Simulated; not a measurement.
# Energy of ZnSe along a shift of atoms along one path

System: ZnSe (R3m, 2 atoms in the cell).
Method: DFT PBE, scalar-relativistic, plane waves, PAW, no spin polarisation.

The 8 runs differ only in the geometry, by a shift of atoms along one path in a fixed cell. The shift s is measured from run 5: Se2 moves along the Cartesian direction (0.58, −0.58, −0.58). The structure derives from an entry of the Crystallography Open Database.

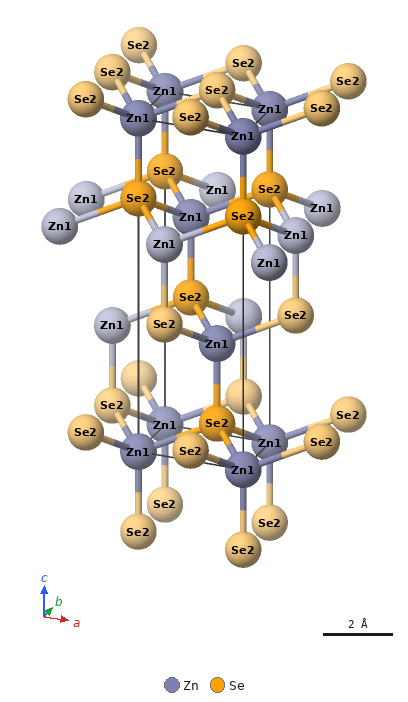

Figure 1. The structure of run 5 (ball-and-stick view of the cell 3 times as large as that of the calculation, set on its symmetry axes, seen slightly off an axis; neighbours outside the cell are drawn fainter; atoms are numbered from 1 in the order of the input). An atom can appear more than once, as a periodic image.

### Input of run 5
```yaml
crystal:
  lattice:
    - [0.0, 2.8659201414, 2.8659201414]
    - [2.8659201414, 0.0, 2.8659201414]
    - [2.8659201414, 2.8659201414, 0.0]
  atoms:
    - { symbol: Zn, position: [0.0, 0.0, 0.0] }
    - { symbol: Se, position: [0.7197819422, 0.7600726859, 0.7600726859] }
basis:
  ecutwfc: 420
kpoints:
  mp_grid: { grid: [8, 8, 8] }
hamiltonian:
  xc: pbe
scf:
  occupations: { method: gaussian, width: 0.05 }
output:
  forces: true
  stress: true
  eigenvalues: true
```

Command:
```bash
dft run input.yaml --threads 1 --pin off --max-ram 2560MiB --backend cpu --events-out ev --progress --plain --runs-dir out
```

Lattice vectors (Å) and fractional positions of run 5:
```
   0.000000    2.865920    2.865920
   2.865920    0.000000    2.865920
   2.865920    2.865920    0.000000
Zn  0.000000  0.000000  0.000000
Se  0.719782  0.760073  0.760073
```

Run 3 differs from it as follows:
```diff
-    - { symbol: Se, position: [0.7197819422, 0.7600726859, 0.7600726859] }
+    - { symbol: Se, position: [0.7802180578, 0.7399273141, 0.7399273141] }
```

### Results, with one run withheld

| run | shift s of Se2 (Å) | free energy per atom, from the lowest run given (meV) | pressure (GPa) | gap on the mesh (eV) | force along the path (eV/Å) |
| --- | --- | --- | --- | --- | --- |
| 1 | −0.3000 | 34.43 | 0.75 | 1.01 | 0.650 |
| 2 | −0.2500 | 19.43 | 0.47 | 1.02 | 0.544 |
| 3 | −0.2000 | ? | ? | ? | ? |
| 4 | −0.0500 | 0.00 | 0.09 | 1.12 | −0.277 |
| 5 | 0.0000 | 11.00 | 0.31 | 1.10 | −0.615 |
| 6 | 0.0500 | 31.32 | 0.70 | 1.07 | −1.024 |
| 7 | 0.0750 | 45.57 | 0.97 | 1.06 | −1.260 |
| 8 | 0.1000 | 62.91 | 1.29 | 1.05 | −1.518 |

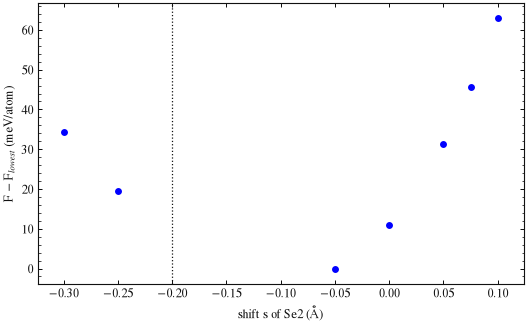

Figure 2. Free energy per atom of the runs given; the dotted line marks run 3.

What should run 3 give?

A cubic polynomial in the coordinate, fitted to the 7 runs given, misses them by at most 0.30 meV per atom. With x = s + 0.0536, it reads F = −0.79794 + 132.66 x + 1553.5 x² + 1773.1 x³ (meV per atom). At run 3 it gives 7.51 meV per atom, and the run itself gives 7.51. The slope of the fit gives a force −dF/ds of 0.416 eV/Å along the path (summed over the atoms that move), and the printed forces give 0.404 eV/Å. The fit has its minimum at s = −0.1000 Å. The gap on the mesh lies between 1.01 eV (run 1) and 1.12 eV (run 4); run 3 has 1.05 eV. These are gaps of this functional on this mesh, which can miss the band edges; they aren't the measured gap.

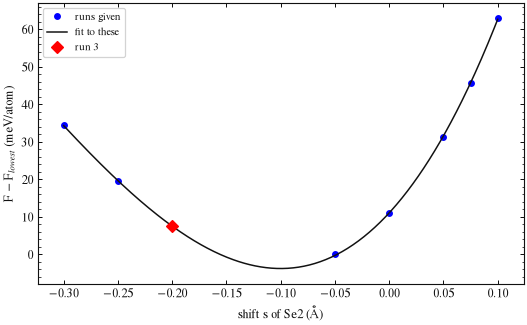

Figure 3. The fit and the withheld run.

### Output, shortened to warnings, some set-up lines, iterations and results (run 3)
```
Basis set: ecut = 420 eV, 941 PW (Γ), exchange–correlation on 60×60×60 points (8 copies of the dense FFT grid, shifted against one another)
Symmetry: 6 space group operations
k-points: 65 of 512 (time reversal used)
Initial density: superposition of atomic densities (neutral atoms: chi_scale 0, normalization atom), corrected by the library's trained network
[...]
SCF iter   1: F=—  HF=-8789.514815 eV  |F-HF|=—  |Δ(HF+E_count)|=         —  Δρ=8.23e-4  dr2=4.90e-4  ethr=1.77e-3  ⟨swp⟩=5.8  Hψ=5924  notcnv=0
SCF iter   2: F=—  HF=-8789.514633 eV  |F-HF|=—  |Δ(HF+E_count)|=   1.82e-4  Δρ=3.90e-4  dr2=3.94e-5  ethr=1.75e-6  ⟨swp⟩=2.1  Hψ=2556  notcnv=0
SCF iter   3: F=—  HF=-8789.514654 eV  |F-HF|=—  |Δ(HF+E_count)|=   2.11e-5  Δρ=1.77e-4  dr2=8.24e-6  ethr=1.41e-7  ⟨swp⟩=2.0  Hψ=1759  notcnv=0
SCF iter   4: F=—  HF=-8789.514658 eV  |F-HF|=—  |Δ(HF+E_count)|=   3.47e-6  Δρ=8.13e-5  dr2=1.37e-6  ethr=2.94e-8  ⟨swp⟩=2.0  Hψ=1690  notcnv=0
SCF iter   5: F=—  HF=-8789.514662 eV  |F-HF|=—  |Δ(HF+E_count)|=   4.47e-6  Δρ=1.57e-5  dr2=1.80e-7  ethr=4.88e-9  ⟨swp⟩=2.0  Hψ=2080  notcnv=0
SCF iter   6: F=-8789.514662 eV  HF=-8789.514662 eV  |F-HF|=8.88e-9  |Δ(HF+E_count)|=   1.31e-8  Δρ=4.23e-6  dr2=6.64e-9  ethr=3.57e-10  ⟨swp⟩=5.9  Hψ=5472  notcnv=0
SCF 1 converged in 6 iterations: F = -8789.514662 eV  dr2 = 6.64e-9
SCF converged after 6 iterations
Free energy (F): -8789.514662 eV
Harris-Foulkes:  -8789.514662 eV  (|F-HF|=8.88e-9)
Internal energy: -8789.514662 eV  (E = F + TS)
E sigma→0 (E₀):  -8789.514662 eV
Fermi energy:    6.956757 eV
--- Per-component energies (eV) ---
  E_band       = -391.742208
  E_kinetic    = 249.400044
  E_local      = -4443.536133  (includes V_loc(G=0)·N_el)
  E_nonlocal   = 18.651385
  E_hartree    = 2056.115243
  E_xc         = -241.063425
  E_vxc        = -149.698591  (∫ρ·V_xc dr)
  E_paw        = -3739.714745  (= ΣΔE_a)
  E_vpaw       = -178.788888  (= ΣTr[D̂ρ^β])
  E_aug_tail   = -0.000948  (compensation charges beyond the density's cutoff)
  E_ewald      = -2689.366083
  E_smearing   = -0.000000  (= −TS)
  E_closure    = 0.000000  (closes the sum)
  Σ components = -8789.514662   (vs F -8789.514662, Δ=0.00e0)
--- Forces (eV/Å), atoms counted from 1 ---
  atom   1  Zn    -0.23318136     0.23318136     0.23318136
  atom   2  Se     0.23318947    -0.23318947    -0.23318947
  max |Σ_I F_I| component: 8.11e-6 eV/Å
--- Stress (GPa, compression-positive) ---
        0.240174       0.720231       0.720231
        0.720231       0.240174      -0.720231
        0.720231      -0.720231       0.240174
  P = ⅓ Tr σ = 0.2402 GPa (2.402 kbar)
```

Time and hardware: 8 timed runs behind this (PBE single point; inputs of 2 atoms) took 1.4 to 1.6 s of wall time each (median 1.5 s), on one thread of AMD EPYC 9R45 (Zen 5). The hosts were shared, so the times are rough. The program was a development build.
